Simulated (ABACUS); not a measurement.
## Pa: 6 runs along one coordinate

System: Pa (I4/mmm, 1 atom in the cell).
Method: Kohn-Sham DFT of a periodic cell, PBE, PseudoDojo NC SR 0.4.1 PBE standard, unnamed-code NC actinides, no spin polarisation (ABACUS 3.10.1).

The 6 runs differ only in the geometry, by an even scaling of the cell at fixed fractional positions. The structure derives from an entry of the Crystallography Open Database.

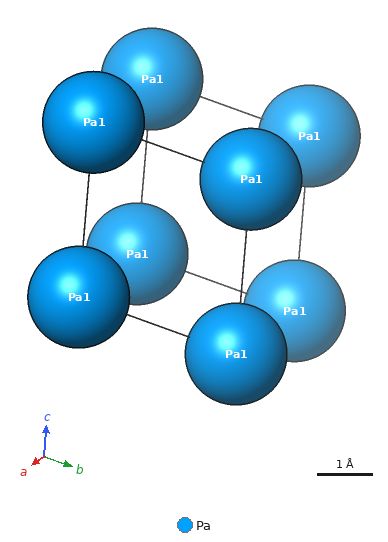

Figure 1. The structure of run 4 (spheres-only view of the cell of the calculation, seen slightly off an axis; atoms are numbered from 1 in the order of the input).

### The input of run 4
```
INPUT_PARAMETERS
suffix              Pa
calculation         scf
basis_type          pw
pseudo_dir          ./
symmetry            1
dft_functional      pbe
ecutwfc             83
pseudo_rcut         10
nspin               1
nbands              16
ks_solver           dav
smearing_method     fd
smearing_sigma      0.00367493
scf_thr             1e-08
scf_nmax            100
mixing_type         broyden
mixing_beta         0.7
cal_force           1
cal_stress          1
kpar                4
```

### File STRU of run 4
```
ATOMIC_SPECIES
Pa 231.0359 Pa.upf

LATTICE_CONSTANT
1.8897261246

LATTICE_VECTORS
-1.9754970675 1.9754970675 1.6297221668
1.9754970675 -1.9754970675 1.6297221668
1.9754970675 1.9754970675 -1.6297221668

ATOMIC_POSITIONS
Direct

Pa
0.0
1
0.0000000000 0.0000000000 0.0000000000 1 1 1
```

### File KPT of run 4
```
K_POINTS
0
Gamma
11 11 11 0 0 0
```

Command:
```bash
OMP_NUM_THREADS=1 mpirun -np 4 abacus > log
```

Run 2 differs from it as follows:
```diff
--1.9754970675 1.9754970675 1.6297221668
-1.9754970675 -1.9754970675 1.6297221668
-1.9754970675 1.9754970675 -1.6297221668
+-1.9493284622 1.9493284622 1.6081339008
+1.9493284622 -1.9493284622 1.6081339008
+1.9493284622 1.9493284622 -1.6081339008
```

### Results, with one run withheld

```csv
run,volume per atom (Å³),"free energy per atom, from the lowest run given (meV)",pressure (GPa)
1,23.944,7.51,3.39
2,24.443,?,?
3,24.942,0.00,−0.81
4,25.441,5.42,−2.65
5,25.939,16.26,−4.35
6,26.438,32.03,−5.83
```

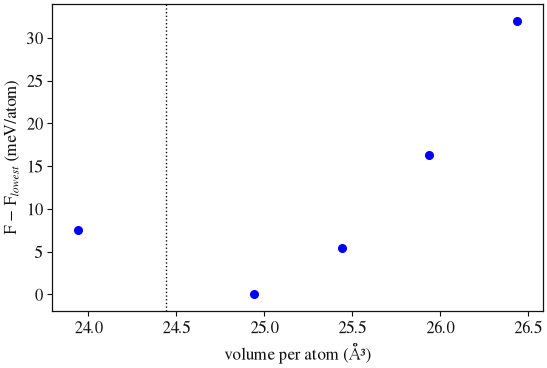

Figure 2. Free energy per atom of the runs given; the dotted line marks run 2.

Fit the runs given and predict run 2.

A cubic polynomial in V^(−2/3) (the Birch–Murnaghan form), fitted to the 5 runs given, misses them by at most 0.01 meV per atom. With x = V^(−2/3) − 0.11598 Å⁻², it reads F = 3.5649 − 4510.1 x + 1.2403e+06 x² − 2.2178e+06 x³ (meV per atom). At run 2 it gives 0.50 meV per atom, and the run itself gives 0.51. The slope of the fit gives a pressure −dF/dV of 1.17 GPa there, and the run prints 1.19 GPa. The fit has its minimum at 24.731 Å³ per atom, where V d²F/dV² gives 98.2 GPa. Cell shape and fractional positions are held, so this is the stiffness under even scaling; the relaxed bulk modulus wasn't computed.

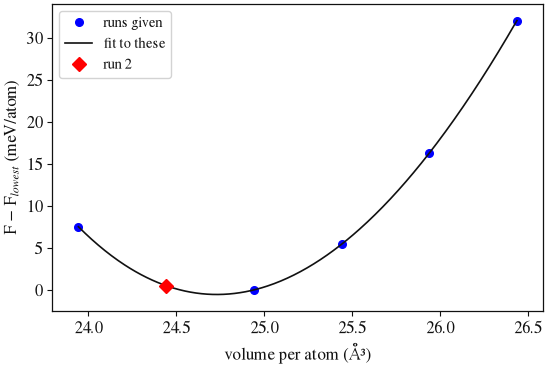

Figure 3. The fit and the withheld run.

### Some lines of the output (run 2)
```
[...]
                             Volume (A^3) = 24.4428
 E_Fermi        1.9208080278         26.1339339424
 E_Fermi        1.7684519829         24.0610236072
 E_Fermi        1.8400608264         25.0353119060
 E_Fermi        1.8260313133         24.8444305877
 E_Fermi        1.8283330169         24.8757468718
 E_Fermi        1.8290506032         24.8855101341
 E_Fermi        1.8287505132         24.8814272004
 E_KS(sigma->0) -386.6324840294      -5260.4048146942
 E_Fermi        1.8287180664         24.8809857389
 final etot is -5260.4148552 eV
 EFERMI = 24.880985739 eV
 TOTAL-PRESSURE: 11.932562 KBAR
 !FINAL_ETOT_IS -5260.4148552443075459 eV
```

Notes: Spin–orbit coupling is left out, which matters for Pa.

Wall time of the runs: PBE equation of state (5 runs), 16 to 22 s each on 4 MPI ranks of Intel Xeon Platinum 8559C (Emerald Rapids); PBE single point, 23 s on 4 MPI ranks of Intel Xeon 6975P-C (Granite Rapids). Each time covers all that its run computed. The hosts were shared with other jobs.
